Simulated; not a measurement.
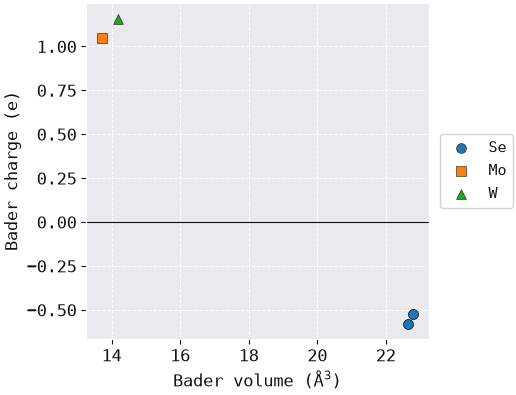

The picture comes from a calculation with the program.

Bader charges of the atoms (positive: electrons lost), against the volumes of their basins.

This input was run:

```
crystal:
  lattice:
    - [3.2777822427, 0.0, 0.0]
    - [-1.6388911213, 2.8386426903, 0.0]
    - [0.0, 0.0, 12.7646430497]
  atoms:
    - { symbol: Mo, position: [0.0, 0.0, 0.5], spin: 1.0 }
    - { symbol: W, position: [0.3333333333, 0.6666666667, 0.0] }
    - { symbol: Se, position: [0.0, 0.0, 0.1320319427] }
    - { symbol: Se, position: [0.3333333333, 0.6666666667, 0.3688787007] }
    - { symbol: Se, position: [0.3333333333, 0.6666666667, 0.6311212993] }
    - { symbol: Se, position: [0.0, 0.0, 0.8679680573] }
basis:
  ecutwfc: 500
kpoints:
  mp_grid: { grid: [9, 9, 2] }
  band_path:
    path:
      - [[0.0, 0.0, 0.0], [0.5, 0.0, 0.0], [0.33333333, 0.33333333, 0.0], [0.0, 0.0, 0.0], [0.0, 0.0, 0.5], [0.5, 0.0, 0.5], [0.33333333, 0.33333333, 0.5], [0.0, 0.0, 0.5]]
      - [[0.5, 0.0, 0.5], [0.5, 0.0, 0.0]]
      - [[0.33333333, 0.33333333, 0.5], [0.33333333, 0.33333333, 0.0]]
    npoints: 14
hamiltonian:
  xc: r2scan
scf:
  occupations: { method: gaussian, width: 0.02 }
output:
  forces: true
  stress: true
  eigenvalues: true
  populations: true
  dos: { projected: true, de: 0.02, nscf_kmesh: { grid: [14, 14, 3] } }
  bader: true
magnetization:
  spin_polarized: true
```

**What are the charges by element?**

The Bader charges are W +1.16 e, Mo +1.05 e and Se from −0.58 to −0.53 e. Summed over the cell, W gives up most (1.2 e) and Se takes most (2.2 e).

**Which atoms take the most room?**

Se has the largest basins, 22.7 Å³ on average, and Mo the smallest, 13.7 Å³.

The run may have settled in a state above the lowest, so this need not be the ground state. The atoms aren't at rest in this cell (largest force 0.4 eV/Å), so the relaxed material can differ. Some starting moments didn't survive the run. Spin-orbit coupling is left out, which matters for W.

Run time: the r2SCAN single point behind this (6 atoms in its input) took 12 min of wall time on one thread (processor not recorded). The program was a development build.
